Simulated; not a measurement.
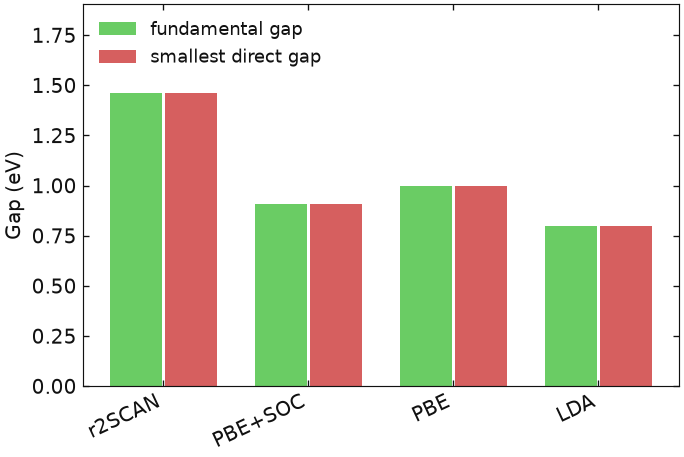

Gaps of Ga2AsP, space group R3m (No. 160), 4 atoms in the cell, at several levels of theory on one cell (plane waves and PAW; edges over the mesh and the special points).

### How does the gap depend on the level, and does its kind change?

In rising order: LDA 0.80 eV, PBE+SOC 0.91 eV, PBE 1.00 eV and r2SCAN 1.46 eV. It is direct at every level.

Timing: 4 timed runs behind this (inputs of 4 atoms) took 8.7 to 45 s of wall time each, on 2 threads of Arm Neoverse V2. The hosts were shared with other jobs. The program was a development build.
